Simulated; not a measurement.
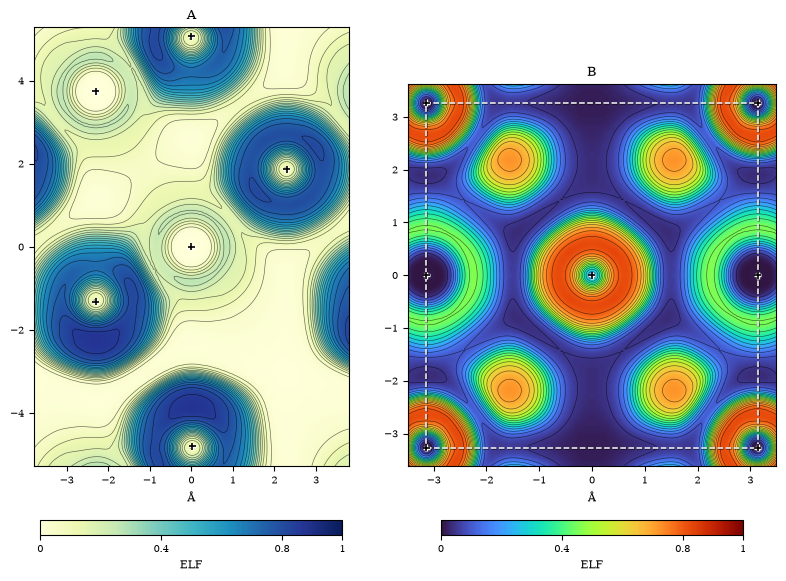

The electron localisation function of 2 systems, each on a plane through atoms (crosses mark nuclei in the plane).

Method: DFT r2SCAN, scalar-relativistic, plane waves, PAW.

System 1: In2Se3, the (010) plane of the standardised cell. Space group P-1; a cell that goes back to a database of computed crystals (as listed there, or changed since), not necessarily the ambient phase.

System 2: ZrPbO3, the (010) plane of the conventional cell. Space group R-3m; a cell that goes back to a database of computed crystals (as listed there, or changed since), not necessarily the ambient phase; computed pressure about −6 GPa in this cell.

```xyz
15
Lattice="4.4432 -4.4432 0.0000 0.0000 4.4432 -4.4432 3.7767 3.7767 3.7767" Properties=species:S:1:pos:R:3 pbc="T T T"
Zr    0.0000    0.0000    0.0000
Zr    4.2211   -0.2222   -0.2222
Zr    3.9989    3.9990   -0.4443
Pb    2.1105    2.1106   -2.3327
Pb    1.8884    1.8884    1.8884
Pb    6.1094    1.6662    1.6662
O     2.1105   -0.1110   -0.1111
O     1.8884    4.1100   -0.3332
O     6.1094    3.8878   -0.5554
O     4.3321   -0.1110   -2.3327
O     4.1100   -0.3332    1.8884
O     3.8878    3.8878    1.6662
O     4.3321   -2.3327   -0.1111
O     4.1100    1.8884   -0.3332
O     3.8878    6.1094   -0.5554
```

Match each panel to its system.

Panel A is system 1, In2Se3: the plane holds In and Se. In–Se (2.65 Å): the ELF is about 0.55 at the midpoint. Panel B is system 2, ZrPbO3: the plane holds Zr, Pb and O. Pb–O (3.14 Å): the ELF is about 0.05 at the midpoint: no localised pair shows between them.

Of two timed runs behind this (r2SCAN single point; inputs of 5 atoms), the shorter took 5.1 s of wall time and the longer 3.8 min, on one thread of Intel Xeon 6975P-C (Granite Rapids). Launch command: `dft run input.yaml --threads 1 --pin off --max-ram 2560MiB --backend cpu --events-out ev --progress --plain --runs-dir out`. The hosts were shared, so the times are rough. The program was a development build.
